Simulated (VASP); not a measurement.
**Run report: MoSe₂, Born-charge calculation (part 1 of 3)**

The run: Born-charge calculation of MoSe₂ (P6₃/mmc, 6 atoms in the cell). Method and program: Kohn-Sham DFT of a periodic cell, LDA, VASP PAW LDA potentials, recommended, no spin polarisation (VASP 6.6.1).

The structure derives from a Materials Project entry.

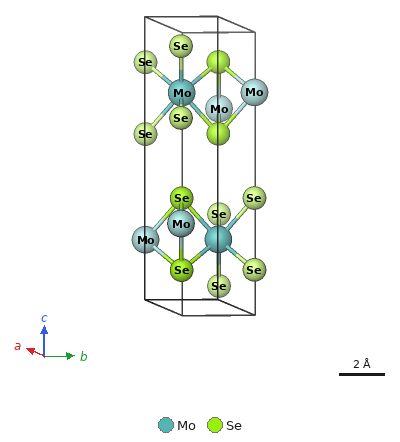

**Figure 1.** The structure (ball-and-stick view of the cell of the calculation, seen at an oblique angle; neighbours outside the cell are drawn fainter). An atom can appear more than once, as a periodic image. Near neighbours in the periodic cell (some may lie outside the picture): Mo has 6 Se at 2.52 Å; Se has 3 Mo at 2.52 Å.

INCAR
```
ALGO = Normal
EDIFF = 1E-8
ENCUT = 600
IBRION = 8
ISIF = 2
ISMEAR = 0
LASPH = True
LCHARG = False
LEPSILON = True
LREAL = False
LWAVE = False
NELM = 80
NSW = 1
PREC = Accurate
SIGMA = 0.02
```

KPOINTS
```
k-points
0
Gamma
  9 9 2
```

POSCAR
```
MoSe2
1.0
    3.2708800000      0.0000000000      0.0000000000
   -1.6354400000      2.8326600000      0.0000000000
    0.0000000000      0.0000000000     13.1334600000
Mo Se
2 4
Direct
    0.6666700000      0.3333300000      0.7500000000
    0.3333300000      0.6666700000      0.2500000000
    0.3333300000      0.6666700000      0.8768800000
    0.6666700000      0.3333300000      0.3768800000
    0.3333300000      0.6666700000      0.6231200000
    0.6666700000      0.3333300000      0.1231200000
```

Hardware: 1 thread of AMD EPYC (Zen 4), 64 GiB of memory available, shared host.

Run as:
```bash
cat potpaw_LDA.64/Mo_sv/POTCAR potpaw_LDA.64/Se/POTCAR > POTCAR
mpirun -np 1 vasp_std > vasp.out
```

OSZICAR
```
N       E                     dE             d eps       ncg     rms          rms(c)
DAV:   1     0.499959305167E+03    0.49996E+03   -0.30755E+04  3468   0.175E+03
DAV:   2    -0.142336683370E+02   -0.51419E+03   -0.50329E+03  3668   0.418E+02
DAV:   3    -0.465910592425E+02   -0.32357E+02   -0.31872E+02  3997   0.864E+01
DAV:   4    -0.473140691040E+02   -0.72301E+00   -0.72031E+00  3733   0.124E+01
DAV:   5    -0.473296003150E+02   -0.15531E-01   -0.15526E-01  4060   0.164E+00    0.264E+01
DAV:   6    -0.459782260001E+02    0.13514E+01   -0.15751E+01  3644   0.218E+01    0.740E+00
DAV:   7    -0.455913630114E+02    0.38686E+00   -0.96544E+00  3466   0.151E+01    0.694E+00
DAV:   8    -0.452480189683E+02    0.34334E+00   -0.14655E+00  3795   0.653E+00    0.168E+00
DAV:   9    -0.452496702077E+02   -0.16512E-02   -0.13838E-01  4037   0.173E+00    0.816E-01
DAV:  10    -0.452445053469E+02    0.51649E-02   -0.27893E-02  3906   0.986E-01    0.117E-01
[... 229 further cycles ...]
RMM:   5    -0.122497835991E+00   -0.12706E-04   -0.20567E-05  4878   0.337E-02    0.952E-03
RMM:   6    -0.122500851677E+00   -0.30157E-05   -0.15291E-05  5408   0.122E-02    0.556E-03
RMM:   7    -0.122499695256E+00    0.11564E-05   -0.89388E-06  5876   0.538E-03    0.232E-03
RMM:   8    -0.122500821349E+00   -0.11261E-05   -0.30422E-07  5270   0.201E-03    0.570E-04
RMM:   9    -0.122501865584E+00   -0.10442E-05    0.31708E-06  5785   0.799E-04    0.244E-04
RMM:  10    -0.122502740772E+00   -0.87519E-06    0.32918E-07  5281   0.337E-04    0.108E-04
RMM:  11    -0.122502976083E+00   -0.23531E-06   -0.27770E-07  5672   0.156E-04    0.565E-05
RMM:  12    -0.122503081023E+00   -0.10494E-06   -0.10128E-08  5597   0.961E-05    0.301E-05
RMM:  13    -0.122503111127E+00   -0.30104E-07   -0.71348E-08  5578   0.508E-05    0.728E-06
RMM:  14    -0.122503112791E+00   -0.16636E-08   -0.72192E-08  6216   0.298E-05    0.273E-06
 Linear response finished
```

Parts of OUTCAR
```
EDIFF = 1E-8
   ENCUT = 600
   IBRION = 8
   ISIF = 2
   ISMEAR = 0
   LASPH = True
   LEPSILON = True
   LREAL = False
   NELM = 80
   NSW = 1
   PREC = Accurate

 ion  position               nearest neighbor table
   1  0.667  0.333  0.750-   3 2.52   5 2.52   3 2.52   5 2.52   3 2.52   5 2.52
   2  0.333  0.667  0.250-   4 2.52   6 2.52   4 2.52   6 2.52   4 2.52   6 2.52
   3  0.333  0.667  0.877-   1 2.52   1 2.52   1 2.52
   4  0.667  0.333  0.377-   2 2.52   2 2.52   2 2.52
   5  0.333  0.667  0.623-   1 2.52   1 2.52   1 2.52
   6  0.667  0.333  0.123-   2 2.52   2 2.52   2 2.52

  LATTYP: Found a hexagonal cell.
 ALAT       =     3.2708800000
 C/A-ratio  =     4.0152680624

  Lattice vectors:

 A1 = (   3.2708800000,   0.0000000000,   0.0000000000)
 A2 = (  -1.6354400000,   2.8326600000,   0.0000000000)
 A3 = (   0.0000000000,   0.0000000000,  13.1334600000)

Analysis of symmetry for initial positions (statically):
=====================================================================
 Subroutine PRICEL returns:
 Original cell was already a primitive cell.

 Routine SETGRP: Setting up the symmetry group for a
 hexagonal supercell.

 Subroutine GETGRP returns: Found  8 space group operations
 (whereof  4 operations were pure point group operations)
 out of a pool of 24 trial point group operations.

The static configuration has the point symmetry C_2h.
 The point group associated with its full space group is D_2h.

Analysis of symmetry for dynamics (positions and initial velocities):
=====================================================================
 Subroutine PRICEL returns:
 Original cell was already a primitive cell.

 Routine SETGRP: Setting up the symmetry group for a
 hexagonal supercell.

 Subroutine GETGRP returns: Found  8 space group operations
 (whereof  4 operations were pure point group operations)
 out of a pool of 24 trial point group operations.

The dynamic configuration has the point symmetry C_2h.
 The point group associated with its full space group is D_2h.

 Subroutine INISYM returns: Found  8 space group operations
 (whereof  4 operations are pure point group operations),
 and found     1 'primitive' translations

----------------------------------------------------------------------------------------

                                     Primitive cell

  volume of cell :     121.6853

  direct lattice vectors                    reciprocal lattice vectors
     3.270880000  0.000000000  0.000000000     0.305728122  0.176512536  0.000000000
    -1.635440000  2.832660000  0.000000000     0.000000000  0.353025072  0.000000000
     0.000000000  0.000000000 13.133460000     0.000000000  0.000000000  0.076141398

  length of vectors
     3.270880000  3.270875520 13.133460000     0.353024588  0.353025072  0.076141398

  position of ions in fractional coordinates (direct lattice)
     0.666670000  0.333330000  0.750000000
     0.333330000  0.666670000  0.250000000
     0.333330000  0.666670000  0.876880000
     0.666670000  0.333330000  0.376880000
     0.333330000  0.666670000  0.623120000
     0.666670000  0.333330000  0.123120000

  ion indices of the primitive-cell ions
   primitive index   ion index
                 1           1
                 2           2
                 3           3
                 4           4
                 5           5
                 6           6

----------------------------------------------------------------------------------------

 KPOINTS: k-points

Automatic generation of k-mesh.
 Grid dimensions read from file:
 generate k-points for:    9    9    2

 Generating k-lattice:

  Cartesian coordinates                     Fractional coordinates (reciprocal lattice)
     0.033969791  0.019612504  0.000000000     0.111111111  0.000000000  0.000000000
     0.000000000  0.039225008  0.000000000     0.000000000  0.111111111  0.000000000
     0.000000000  0.000000000  0.038070699     0.000000000  0.000000000  0.500000000

  Length of vectors
     0.039224954  0.039225008  0.038070699

  Shift w.r.t. Gamma in fractional coordinates (k-lattice)
     0.000000000  0.000000000  0.000000000

 Subroutine IBZKPT returns following result:
 ===========================================

 Found     50 irreducible k-points:

 Following reciprocal coordinates:
            Coordinates               Weight
  0.000000  0.000000  0.000000      1.000000
  0.111111  0.000000  0.000000      4.000000
 -0.111111  0.111111  0.000000      2.000000
  0.222222  0.000000  0.000000      4.000000
 -0.222222  0.222222  0.000000      2.000000
  0.333333  0.000000  0.000000      4.000000
 -0.333333  0.333333  0.000000      2.000000
  0.444444  0.000000  0.000000      4.000000
 -0.444444  0.444444  0.000000      2.000000
  0.111111  0.111111  0.000000      2.000000
 -0.111111  0.222222  0.000000      4.000000
  0.222222  0.111111  0.000000      4.000000
 -0.111111  0.333333  0.000000      4.000000
 -0.333333  0.222222  0.000000      4.000000
  0.333333  0.111111  0.000000      4.000000
 -0.111111  0.444444  0.000000      4.000000
 -0.444444  0.333333  0.000000      4.000000
  0.444444  0.111111  0.000000      4.000000
  0.444444  0.444444  0.000000      2.000000
  0.222222  0.222222  0.000000      2.000000
 -0.222222  0.444444  0.000000      4.000000
  0.333333  0.222222  0.000000      4.000000
 -0.222222 -0.444444  0.000000      4.000000
  0.444444  0.333333  0.000000      4.000000
 [... further k-points ...]
   k-points           NKPTS =     50   k-points in BZ     NKDIM =     50   number of bands    NBANDS=     31
   number of dos      NEDOS =    301   number of ions     NIONS =      6
   total plane-waves  NPLWV =  84672
   dimension x,y,z NGX =    28 NGY =   28 NGZ =  108
   dimension x,y,z NGXF=    56 NGYF=   56 NGZF=  216
   ions per type =               2   4
   NGX,Y,Z   is equivalent  to a cutoff of  14.23, 14.23, 13.67 a.u.
   NGXF,Y,Z  is equivalent  to a cutoff of  28.46, 28.46, 27.34 a.u.
 SYSTEM =  unknown system
   PREC   = accura    normal or accurate (medium, high low for compatibility)
   ISTART =      0    job   : 0-new  1-cont  2-samecut
   ICHARG =      2    charge: 1-file 2-atom 10-const
   ISPIN  =      1    spin polarized calculation?
   LNONCOLLINEAR =      F non collinear calculations
   LSORBIT =      F    spin-orbit coupling
   LASPH  =      T    aspherical Exc in radial PAW
   ENCUT  =  600.0 eV  44.10 Ry    6.64 a.u.   6.53  6.53 26.23*2*pi/ulx,y,z
   NELM   =     80;   NELMIN=  2; NELMDL= -5     # of ELM steps
   EDIFF  = 0.1E-07   stopping-criterion for ELM
   LREAL  =      F    real-space projection
   EDIFFG = 0.1E-06   stopping-criterion for IOM
   NSW    =      1    number of steps for IOM
   IBRION =      8    ionic relax: 0-MD 1-quasi-New 2-CG
   NFREE  =      0    steps in history (QN), initial steepest desc. (CG)
   ISIF   =      2    stress and relaxation
   ISYM   =      2    0-nonsym 1-usesym 2-fastsym
   POTIM  = 0.5000    time-step for ionic-motion
   TEBEG  =    0.0;   TEEND  =   0.0 temperature during run
   PSTRESS=    0.0 pullay stress
   NELECT =      52.0000    total number of electrons
   NUPDOWN=      -1.0000    fix difference up-down
   EMIN   =  10.00;   EMAX   =-10.00  energy-range for DOS
   EFERMI =   0.00;   METHOD = LEGACY
   ISMEAR =     0;   SIGMA  =   0.02  broadening in eV -4-tet -1-fermi 0-gaus
   EFERMI_NEDOS =   21; number of points for ismear=-14 and -15
   IALGO  =     38    algorithm
   IMIX   =      4    mixing-type and parameters
     AMIX     =   0.40;   BMIX     =  1.00
     AMIX_MAG =   1.60;   BMIX_MAG =  1.00
  volume/ion in A,a.u.               =      20.28       136.86
  Fermi-wavevector in a.u.,A,eV,Ry     =   1.233095  2.330212 20.687975  1.520523
  Thomas-Fermi vector in A             =   2.367839
   LORBIT       =      0    0 simple, 1 ext, 2 COOP (PROOUT), +10 PAW based schemes
   GGA     = CA    functional components
   LHFCALC =     F    Hartree Fock is set to
   AEXX    =    0.0000 exact exchange contribution
   IVDW    =     0    specifies the selected vdW correction
   LEPSILON=     T    determine dielectric tensor
   LRPA    =     F    only Hartree local field effects (RPA)
 non-spin polarized calculation
 Gauss-broadening in eV      SIGMA  =   0.02
  energy-cutoff  :      600.00
  volume of cell :      121.69
 maximum number of plane-waves:      4121
 NGX is ok and might be reduce to    28
   NGX = 13   NGY = 13   NGZ = 53

--------------------------------------- Ionic step        1  -------------------------------------------

 number of electron      51.9999997 magnetization

 E-fermi :   6.4147     XC(G=0): -10.8948     alpha+bet :-12.3842

 val. band max:        6.2779474573   @ k =   0.0000   0.0000   0.0000
 cond. band min:       7.2438518851   @ k =  -0.1111   0.3333   0.0000
 fundamental gap:      0.9659044278
 Fermi energy:         6.4147341942

 k-point     1 :       0.0000    0.0000    0.0000
  band No.  band energies     occupation
      1     -54.4627      2.00000
      2     -54.4627      2.00000
      3     -28.8383      2.00000
      4     -28.8383      2.00000
      5     -28.6178      2.00000
      6     -28.6178      2.00000
      7     -28.6178      2.00000
      8     -28.6178      2.00000
      9      -8.5143      2.00000
     10      -8.2711      2.00000
     11      -7.5457      2.00000
     12      -7.1774      2.00000
     13      -0.1063      2.00000
     14       0.9200      2.00000
     15       2.9596      2.00000
     16       3.8206      2.00000
     17       3.8207      2.00000
     18       3.8326      2.00000
     19       3.8327      2.00000
     20       4.8279      2.00000
     21       4.8282      2.00000
     22       4.8646      2.00000
     23       4.8649      2.00000
     24       5.1839      2.00000
     25       5.3946      2.00000
     26       6.2779      2.00000
     27       8.8944      0.00000
     28       8.8948      0.00000
     29       8.9505      0.00000
     30       8.9511      0.00000
     31       9.0898      0.00000

 k-point     2 :       0.1111    0.0000    0.0000
  band No.  band energies     occupation
      1     -54.4595      2.00000
      2     -54.4595      2.00000
      3     -28.8311      2.00000
      4     -28.8311      2.00000
      5     -28.6522      2.00000
      6     -28.6522      2.00000
      7     -28.6256      2.00000
      8     -28.6256      2.00000
      9      -8.3384      2.00000
     10      -8.0983      2.00000
     11      -7.4424      2.00000
     12      -7.0906      2.00000
     13       0.1074      2.00000
     14       1.1298      2.00000
     15       2.7595      2.00000
     16       3.3802      2.00000
     17       3.4103      2.00000
     18       3.9923      2.00000
     19       4.0136      2.00000
     20       4.1122      2.00000
     21       4.5488      2.00000
     22       4.5944      2.00000
     23       4.8387      2.00000
     24       5.2237      2.00000
     25       5.6691      2.00000
     26       6.0226      2.00000
     27       8.4405      0.00000
     28       8.4965      0.00000
     29       8.5919      0.00000
     30       8.6978      0.00000
     31       8.8130      0.00000
```

Time and hardware: the VASP run behind this (6 atoms in its input) took 78 min on one MPI rank of AMD EPYC 9R14 (Zen 4). The machine was shared with other jobs.
